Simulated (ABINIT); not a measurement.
# Pb (P6_3/mmc) in ABINIT: reference runs

Reference runs on Pb: the cell as given and a disturbed copy.

All numbers are computed with ABINIT 10.8.3 (patched build); they aren't measurements. Logs are shortened: lines on timing, memory, paths and dates and some standing lists are left out, and cuts for length are marked. The log counts tension as positive stress, the text compression.

## (1) The crystal as given

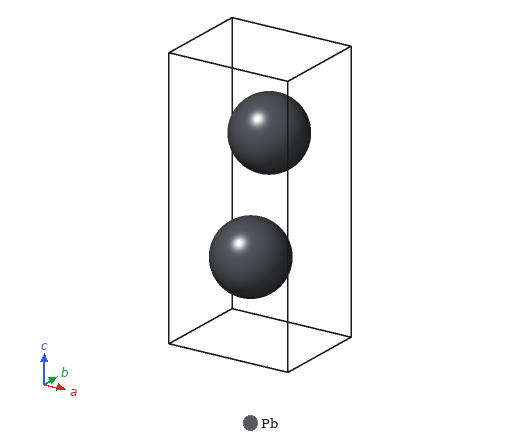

The structure, seen slightly off an axis (lead dark grey).

This isn't the form of Pb at room conditions, which is fcc.

## (2) Single point, PBE

Input file run.abi:

```
# Pseudopotentials
pp_dirpath "./"
pseudos "Pb.GGA_PBE-JTH.xml"

# Structure
acell 3*1.0 Angstrom
rprim
     3.4800000000     0.0000000000     0.0000000000
    -1.7400000000     3.0137684052     0.0000000000
     0.0000000000     0.0000000000     5.5900000000
ntypat 1
znucl 82
natom 2
typat 1 1
xred
     0.6666666667     0.3333333333     0.7500000000
     0.3333333333     0.6666666667     0.2500000000

# Plane-wave basis
ecut 598.650497 eV
pawecutdg 44.0

# k points
kptopt 1
ngkpt 9 9 5
nshiftk 1
shiftk 0.0 0.0 0.0

# Exchange and correlation
ixc 11

# Bands and occupations
nband 18
occopt 3
tsmear 0.05 eV

# SCF cycle
nstep 100
tolvrs 1.0e-9

# Output
iomode 3
prtwf 0
prtden 0
prteig 0
prtebands 0
enunit 2
```

Potentials or basis: JTH PAW PBE v2.0.

Command:

```sh
$ abinit run.abi > log 2>&1
```

run.abo:

```text
.Version 10.8.3 of ABINIT
 Symmetries : space group P6_3/m m c (#194); Bravais hP (primitive hexag.)
================================================================================
 Values of the parameters that define the memory need of the present run
     intxc =       0    ionmov =       0      iscf =      17    lmnmax =      18
     lnmax =       6     mgfft =      48  mpssoang =       3    mqgrid =    3155
     natom =       2  nloc_mem =       2    nspden =       1   nspinor =       1
    nsppol =       1      nsym =      24    n1xccc =       1    ntypat =       1
    occopt =       3   xclevel =       2
       mpw =        1965          nfft =       43200          nkpt =          36
 PAW method is used; the additional fine FFT grid is defined by:
   mgfftf=        64    nfftf =    102400
================================================================================
================================================================================

--------------------------------------------------------------------------------
------------- Echo of variables that govern the present computation ------------
--------------------------------------------------------------------------------
 -outvars: echo values of preprocessed input variables --------
            acell      1.8897261259E+00  1.8897261259E+00  1.8897261259E+00 Bohr
              amu      2.07200000E+02
             ecut      2.20000000E+01 Hartree
           enunit           2
              ixc          11
         kptrlatt        9    0    0      0    9    0      0    0    5
          kptrlen      5.28178452E+01
            natom           2
            nband          18
            ngfft          30      30      48
          ngfftdg          40      40      64
             nkpt          36
            nstep         100
             nsym          24
           ntypat           1
           occopt           3
        pawecutdg      4.40000000E+01 Hartree
         pawxcdev           0
           prtden           0
        prtebands           0
           prteig           0
            prtwf           0
            rprim      3.4800000000E+00  0.0000000000E+00  0.0000000000E+00
                      -1.7400000000E+00  3.0137684052E+00  0.0000000000E+00
                       0.0000000000E+00  0.0000000000E+00  5.5900000000E+00
          spgroup         194
           tolvrs      1.00000000E-09
           tsmear      1.83746611E-03 Hartree
            typat      1  1
           useylm           1
           xangst      1.7400000000E+00  1.0045894684E+00  4.1925000000E+00
                       1.9253230604E-17  2.0091789368E+00  1.3975000000E+00
            xcart      3.2881234591E+00  1.8983989642E+00  7.9226767829E+00
                       3.6383332881E-17  3.7967979285E+00  2.6408922610E+00
             xred      6.6666666667E-01  3.3333333333E-01  7.5000000000E-01
                       3.3333333333E-01  6.6666666667E-01  2.5000000000E-01
            znucl       82.00000

================================================================================

 chkinp: Checking input parameters for consistency.

================================================================================
== DATASET  1 ==================================================================

--- !DatasetInfo
iteration_state: {dtset: 1, }
dimensions: {natom: 2, nkpt: 36, mband: 18, nsppol: 1, nspinor: 1, nspden: 1, mpw: 1965, }
cutoff_energies: {ecut:  22.0, pawecutdg:  44.0, }
electrons: {nelect:   2.80000000E+01, charge:   0.00000000E+00, occopt:   3.00000000E+00, tsmear:   1.83746611E-03, }
meta: {optdriver: 0, ionmov: 0, optcell: 0, iscf: 17, paral_kgb: 0, }
...

 Exchange-correlation functional for the present dataset will be:
  GGA: Perdew-Burke-Ernzerhof functional - ixc=11
  J.P.Perdew, K.Burke, M.Ernzerhof, PRL 77, 3865 (1996)

 Real(R)+Recip(G) space primitive vectors, cartesian coordinates (Bohr,Bohr^-1):
 R(1)=  6.5762469  0.0000000  0.0000000  G(1)=  0.1520624  0.0877933  0.0000000
 R(2)= -3.2881235  5.6951969  0.0000000  G(2)=  0.0000000  0.1755866  0.0000000
 R(3)=  0.0000000  0.0000000 10.5635690  G(3)=  0.0000000  0.0000000  0.0946650
 Unit cell volume ucvol=  3.9563757E+02 bohr^3
 Angles (23,13,12)=  9.00000000E+01  9.00000000E+01  1.20000000E+02 degrees

 Coarse grid specifications (used for wave-functions):

 getcut: wavevector=  0.0000  0.0000  0.0000  ngfft=  30  30  48
         ecut(hartree)=     22.000   => boxcut(ratio)=   2.15206

 Fine grid specifications (used for densities):

 getcut: wavevector=  0.0000  0.0000  0.0000  ngfft=  40  40  64
         ecut(hartree)=     44.000   => boxcut(ratio)=   2.02898

--- Pseudopotential description ------------------------------------------------
- pspini: atom type   1  psp file is ./Pb.GGA_PBE-JTH.xml
 Pseudopotential format is: paw10
 basis_size (lnmax)=  6 (lmn_size= 18), orbitals=   0   0   1   1   2   2
 Spheres core radius: rc_sph= 2.40264019
 Shapefunction is BESSEL type: shapef(r,l)=aa(1,l)*jl(q(1,l)*r)+aa(2,l)*jl(q(2,l)*r)
 Radius for shape functions =  2.00872932
 Compensation charge density is not taken into account in XC energy/potential

   1.31851888E+03                                ecore*ucvol(ha*bohr**3)
--------------------------------------------------------------------------------

[... 7 lines left out ...]

     iter   Etot(hartree)      deltaE(h)  residm     nres2
 ETOT  1  -119.81635421555    -1.198E+02 5.957E+00 3.415E+00
 ETOT  2  -122.39597337938    -2.580E+00 6.921E-01 1.180E+00
 ETOT  3  -122.40372222494    -7.749E-03 2.014E-01 3.487E-01
 ETOT  4  -122.40366209950     6.013E-05 4.884E-02 8.621E-02
 ETOT  5  -122.40355927345     1.028E-04 9.030E-03 9.831E-03
 ETOT  6  -122.40354211847     1.715E-05 4.226E-03 3.372E-04
 ETOT  7  -122.40354207414     4.433E-08 2.773E-03 2.593E-05
 ETOT  8  -122.40354209467    -2.053E-08 1.230E-03 2.003E-06
 ETOT  9  -122.40354209808    -3.411E-09 9.524E-04 5.510E-07
 ETOT 10  -122.40354209828    -2.031E-10 6.422E-04 5.029E-09
 ETOT 11  -122.40354209832    -4.381E-11 3.745E-04 8.893E-10

 At SCF step   11       nres2   =  8.89E-10 < tolvrs=  1.00E-09 =>converged.

 Cartesian components of stress tensor (hartree/bohr^3)
  sigma(1 1)= -1.00778923E-04  sigma(3 2)=  0.00000000E+00
  sigma(2 2)= -1.00778923E-04  sigma(3 1)=  0.00000000E+00
  sigma(3 3)= -2.30422288E-04  sigma(2 1)=  0.00000000E+00

--- !ResultsGS
iteration_state: {dtset: 1, }
comment   : Summary of ground state results
lattice_vectors:
- [  6.5762469,   0.0000000,   0.0000000, ]
- [ -3.2881235,   5.6951969,   0.0000000, ]
- [  0.0000000,   0.0000000,  10.5635690, ]
lattice_lengths: [   6.57625,    6.57625,   10.56357, ]
lattice_angles: [ 90.000,  90.000, 120.000, ] # degrees, (23, 13, 12)
lattice_volume:   3.9563757E+02
convergence: {deltae: -4.381E-11, res2:  8.893E-10, residm:  3.745E-04, diffor: null, }
etotal    :  -1.22403542E+02
entropy   :   0.00000000E+00
fermie    :   2.82776980E-01
cartesian_stress_tensor: # hartree/bohr^3
- [ -1.00778923E-04,   0.00000000E+00,   0.00000000E+00, ]
- [  0.00000000E+00,  -1.00778923E-04,   0.00000000E+00, ]
- [  0.00000000E+00,   0.00000000E+00,  -2.30422288E-04, ]
pressure_GPa:   4.2364E+00
xred      :
- [  6.6667E-01,   3.3333E-01,   7.5000E-01, Pb]
- [  3.3333E-01,   6.6667E-01,   2.5000E-01, Pb]
cartesian_forces: # hartree/bohr
- [  2.04725070E-29,  -1.18198074E-29,  -0.00000000E+00, ]
- [ -2.04725070E-29,   1.18198074E-29,  -0.00000000E+00, ]
force_length_stats: {min:   2.36396149E-29, max:   2.36396149E-29, mean:   2.36396149E-29, }
...

 Integrated electronic density in atomic spheres:
 ------------------------------------------------
 Atom  Sphere_radius  Integrated_density
    1        2.40264         11.39837373
    2        2.40264         11.39837373

================================================================================

 ----iterations are completed or convergence reached----

 Mean square residual over all n,k,spin=   12.320E-07; max=  37.453E-05
 reduced coordinates (array xred) for    2 atoms
       0.666666666667      0.333333333333      0.750000000000
       0.333333333333      0.666666666667      0.250000000000
 rms dE/dt=  1.3463E-28; max dE/dt=  1.3463E-28; dE/dt below (all hartree)
    1      -0.000000000000      0.000000000000      0.000000000000
    2       0.000000000000     -0.000000000000      0.000000000000

 cartesian coordinates (angstrom) at end:
    1      1.74000000000000     1.00458946840000     4.19250000000000
    2      0.00000000000000     2.00917893680000     1.39750000000000

 cartesian forces (hartree/bohr) at end:
    1      0.00000000000000    -0.00000000000000    -0.00000000000000
    2     -0.00000000000000     0.00000000000000    -0.00000000000000
 frms,max,avg= 1.3648338E-29 2.0472507E-29   0.000E+00  0.000E+00  0.000E+00 h/b

 cartesian forces (eV/Angstrom) at end:
    1      0.00000000000000    -0.00000000000000    -0.00000000000000
    2     -0.00000000000000     0.00000000000000    -0.00000000000000
 frms,max,avg= 7.0182576E-28 1.0527386E-27   0.000E+00  0.000E+00  0.000E+00 e/A
 length scales=  1.889726125908  1.889726125908  1.889726125908 bohr
              =  1.000000000000  1.000000000000  1.000000000000 angstroms
 Fermi (or HOMO) energy (hartree) =   0.28278   Average Vxc (hartree)=  -0.35219
 Eigenvalues (hartree) for nkpt=  36  k points:
 kpt#   1, nband= 18, wtk=  0.00247, kpt=  0.0000  0.0000  0.0000 (reduced coord)
  -0.34577   -0.34402   -0.34402   -0.34395   -0.34311   -0.34311   -0.34114   -0.34114
  -0.33391   -0.33391   -0.15690   -0.01068    0.12493    0.48824    0.48824    0.55808
   0.55808    0.58284
      occupation numbers for kpt#   1
   2.00000    2.00000    2.00000    2.00000    2.00000    2.00000    2.00000    2.00000
   2.00000    2.00000    2.00000    2.00000    2.00000    0.00000    0.00000    0.00000
   0.00000    0.00000
 prteigrs : prtvol=0 or 1, do not print more k-points.

 Fermi (or HOMO) energy (eV) =   7.69475   Average Vxc (eV)=  -9.58348
 Eigenvalues (   eV  ) for nkpt=  36  k points:
 kpt#   1, nband= 18, wtk=  0.00247, kpt=  0.0000  0.0000  0.0000 (reduced coord)
  -9.40878   -9.36128   -9.36128   -9.35922   -9.33644   -9.33644   -9.28293   -9.28293
  -9.08624   -9.08624   -4.26946   -0.29070    3.39955   13.28559   13.28559   15.18610
  15.18610   15.85994
 prteigrs : prtvol=0 or 1, do not print more k-points.

--- !EnergyTerms
iteration_state     : {dtset: 1, }
comment             : Components of total free energy in Hartree
kinetic             :  1.00693309614440E+01
hartree             :  3.43607621264433E+01
xc                  : -5.06488785506368E+00
Ewald energy        : -9.71485912846722E+01
psp_core            :  3.33264322803590E+00
local_psp           : -1.12627548200505E+02
PAW spherical_terms :  4.46751410200377E+01
internal            : -1.22403150004280E+02
'-kT*entropy'       : -3.94427215877487E-04
total_energy        : -1.22403544431496E+02
total_energy_eV     : -3.33077012540253E+03
...

--- !EnergyTermsDC
iteration_state     : {dtset: 1, }
comment             : '"Double-counting" decomposition of free energy'
band_energy         : -6.06606423322904E+00
Ewald energy        : -9.71485912846722E+01
psp_core            :  3.33264322803590E+00
xc_dc               : -3.39815919382598E+01
PAW spherical_terms :  1.14604565570174E+01
internal            : -1.22403147671108E+02
'-kT*entropy'       : -3.94427215877487E-04
total_energy_dc     : -1.22403542098324E+02
total_energy_dc_eV  : -3.33077006191368E+03
...

--- !EnergyTermsWithPAWCore
iteration_state     : {dtset: 1, }
comment             : 'Components of total free energy, including PAW core contributions'
Total energy        : -4.17640707288890E+04
Total energy DC     : -4.17640707265558E+04
Total energy (eV)   : -1.13645825980827E+06
Total energy DC (eV): -1.13645825974478E+06
...

 Cartesian components of stress tensor (hartree/bohr^3)
  sigma(1 1)= -1.00778923E-04  sigma(3 2)=  0.00000000E+00
  sigma(2 2)= -1.00778923E-04  sigma(3 1)=  0.00000000E+00
  sigma(3 3)= -2.30422288E-04  sigma(2 1)=  0.00000000E+00

-Cartesian components of stress tensor (GPa)         [Pressure=  4.2364E+00 GPa]
- sigma(1 1)= -2.96501829E+00  sigma(3 2)=  0.00000000E+00
- sigma(2 2)= -2.96501829E+00  sigma(3 1)=  0.00000000E+00
- sigma(3 3)= -6.77925778E+00  sigma(2 1)=  0.00000000E+00

== END DATASET(S) ==============================================================
================================================================================

 -outvars: echo values of variables after computation  --------
            acell      1.8897261259E+00  1.8897261259E+00  1.8897261259E+00 Bohr
           etotal     -1.2240354210E+02
            fcart      2.0472507014E-29 -1.1819807435E-29 -0.0000000000E+00
                      -2.0472507014E-29  1.1819807435E-29 -0.0000000000E+00
            rprim      3.4800000000E+00  0.0000000000E+00  0.0000000000E+00
                      -1.7400000000E+00  3.0137684052E+00  0.0000000000E+00
                       0.0000000000E+00  0.0000000000E+00  5.5900000000E+00
           strten     -1.0077892322E-04 -1.0077892339E-04 -2.3042228835E-04
                       0.0000000000E+00  0.0000000000E+00  0.0000000000E+00
           xangst      1.7400000000E+00  1.0045894684E+00  4.1925000000E+00
                       1.9253230604E-17  2.0091789368E+00  1.3975000000E+00
             xred      6.6666666667E-01  3.3333333333E-01  7.5000000000E-01
                       3.3333333333E-01  6.6666666667E-01  2.5000000000E-01
 Calculation completed.
```

Wall time 45 s (1 thread of Arm Neoverse V1, shared host); peak memory 0.14 GiB.

What came out:

```yaml
Free_energy: -3330.7701 eV
Pressure: 4.2 GPa
Band_gap_on_the_k_mesh: none (metal or under the smearing width)
Valence_electrons_inside_the_program's_atomic_spheres: Pb 11.40 (radii [1.2714] Å)
```

The run has no spin-orbit coupling, so splittings on Pb are missing.

## (3) Single point, PBE

Input file run.py:

```python
import json, os
import numpy as np
from ase.units import GPa
from ase.calculators.abinit import Abinit, AbinitProfile
from ase import Atoms

atoms = Atoms(['Pb', 'Pb'],
              cell=[[3.48, 0.0, 0.0], [-1.74, 3.0137684052, 0.0], [0.0, 0.0, 5.59]],
              scaled_positions=[[0.6666666667, 0.3333333333, 0.75], [0.3333333333, 0.6666666667, 0.25]],
              pbc=True)

profile = AbinitProfile(command='abinit', pp_paths=[os.path.abspath('pseudos')])
params = dict(
    pps='pawxml', xc='PBE',
    ecut=598.6505,
    pawecutdg=1197.301,
    kptopt=1,
    ngkpt=[9, 9, 5],
    nshiftk=1,
    shiftk=[0.0, 0.0, 0.0],
    ixc=11,
    nband=18,
    occopt=3,
    tsmear=0.05,
    nstep=100,
    tolvrs=1e-09,
    prtwf=0,
    prtden=0,
)

atoms.calc = Abinit(profile=profile, directory='run', **params)
energy = atoms.get_potential_energy()
forces = atoms.get_forces()
stress = atoms.get_stress()
print(f'energy {energy:.6f} eV')
print('forces (eV/A)')
print(np.round(forces, 5))
print('stress (GPa, Voigt, tension positive)', np.round(stress / GPa, 4))
json.dump(dict(energy=energy, forces=forces.tolist(), stress=stress.tolist(), cell=atoms.cell.tolist(), frac=atoms.get_scaled_positions(wrap=False).tolist()), open('results.json', 'w'))
```

Potentials or basis: JTH PAW PBE v2.0.

Command:

```sh
$ python run.py
```

It took 45 s on 1 thread of Arm Neoverse V1, shared host; peak memory 0.14 GiB.

It converged, with:

```yaml
Free_energy: -3330.7701 eV
Pressure: 4.2 GPa
Band_gap_on_the_k_mesh: none (metal or under the smearing width)
Valence_electrons_inside_the_program's_atomic_spheres: Pb 11.40 (radii [1.2714] Å)
```

Stress tensor (GPa, compression positive):
```
2.97 0.00 0.00
0.00 2.97 0.00
0.00 0.00 6.78
```

Levels at points of the mesh, in eV from the Fermi level:
```tsv
k point	band 12	band 13	band 14	band 15	band 16	band 17
(0.00, 0.00, 0.00)	-7.99	-4.30	5.59	5.59	7.49	7.49
```

The run has no spin-orbit coupling, so splittings on Pb are missing.

## (4) Single point, PBE (atoms moved at random, drawn with an rms of 0.05 Å)

Input file run.abi:

```
pp_dirpath "./"
pseudos "Pb.GGA_PBE-JTH.xml"

acell 6.5762469137 6.5762469137 10.5635690367
rprim
     1.0000000000     0.0000000000     0.0000000000
    -0.5000000000     0.8660254038     0.0000000000
     0.0000000000     0.0000000000     1.0000000000
ntypat 1
znucl 82
natom 2
typat 1 1
xred
     0.6783200000     0.3518530000     0.7463950000
     0.3425190000     0.6872000000     0.2562440000
chkprim 0
chksymtnons 0
tolsym 1.0e-6

ecut 22.0
pawecutdg 44.0

kptopt 1
ngkpt 9 9 5
nshiftk 1
shiftk 0.0 0.0 0.0

ixc 11

nband 18
occopt 3
tsmear 0.05 eV

nstep 100
tolvrs 1.0e-9

iomode 3
prtwf 0
prtden 0
prteig 0
prtebands 0
```

Command:

```sh
$ abinit run.abi > log 2>&1
```

It took 3.9 min on 1 thread of Arm Neoverse V1, shared host; peak memory 0.32 GiB.

Results (log left out):

```yaml
Free_energy: -3330.7674 eV
Pressure: 4.3 GPa
Largest_force: 0.097 eV/Å
Band_gap_on_the_k_mesh: none (metal or under the smearing width)
Valence_electrons_inside_the_program's_atomic_spheres: Pb 11.39, 11.40 (radii [1.2714] Å)
```

Forces in eV/Å, atoms in the order of the input:
```
Pb  -0.004  0.002  0.097
Pb   0.004 -0.002 -0.097
```

Stress tensor (GPa, compression positive):
```
 3.01  0.01 -0.01
 0.01  3.02  0.00
-0.01  0.00  6.87
```

Levels at points of the mesh, in eV from the Fermi level:
```tsv
k point	band 12	band 13	band 14	band 15	band 16	band 17
(0.00, 0.00, 0.00)	-7.98	-4.29	5.56	5.61	7.46	7.52
```

Spin-orbit coupling is left out, which matters for the levels of Pb.
